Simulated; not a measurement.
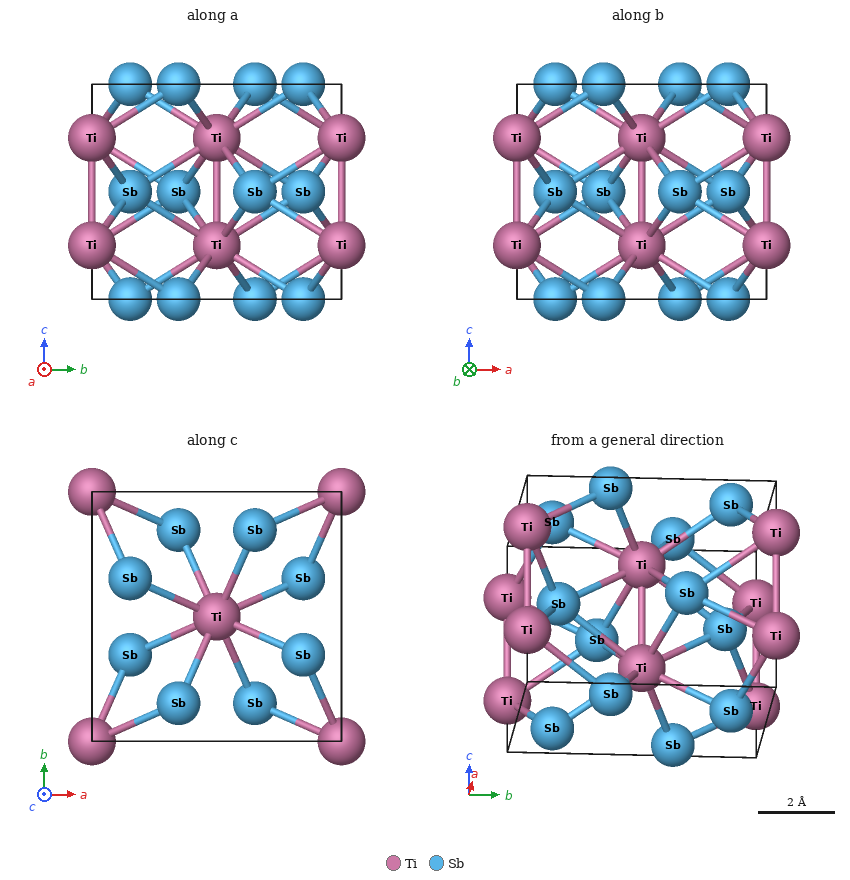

Drawn in the ball-and-stick manner and seen along the a axis, along the b axis, along the c axis and from a general direction. The conventional unit cell is drawn as a box.

Cell dimensions are a = 6.635 Å, b = 6.635 Å, c = 5.714 Å, α = 90.00°, β = 90.00°, γ = 90.00°.

Connected in the drawing: Sb–Sb up to 3.22 Å, Sb–Ti up to 3.65 Å, Ti–Ti up to 2.94 Å (cut-off distances).

Q: Which compound is drawn?

A: TiSb2. The cell holds 4 Ti, 8 Sb, counting shared atoms by their share.

Q: What lattice type does the structure have?

A: Body-centred tetragonal.

Q: State the space group and its number.

A: I4/mcm (No. 140), with Ti on 4a and Sb on 8h.

Q: How do the bonded atoms link up through the crystal?

A: The bonds build a three-dimensional framework.

Starting structure: a measured structure from the Crystallography Open Database. The geometry was optimised with the program, DFT PBEsol, scalar-relativistic, plane waves, PAW.

Run time: a run of the PBEsol cell relaxation behind this (6 atoms in its input) took 95 s of wall time on 2 threads of Arm Neoverse V1, with a peak memory of 0.63 GiB. The host was shared, so the time is rough. The program was a development build.
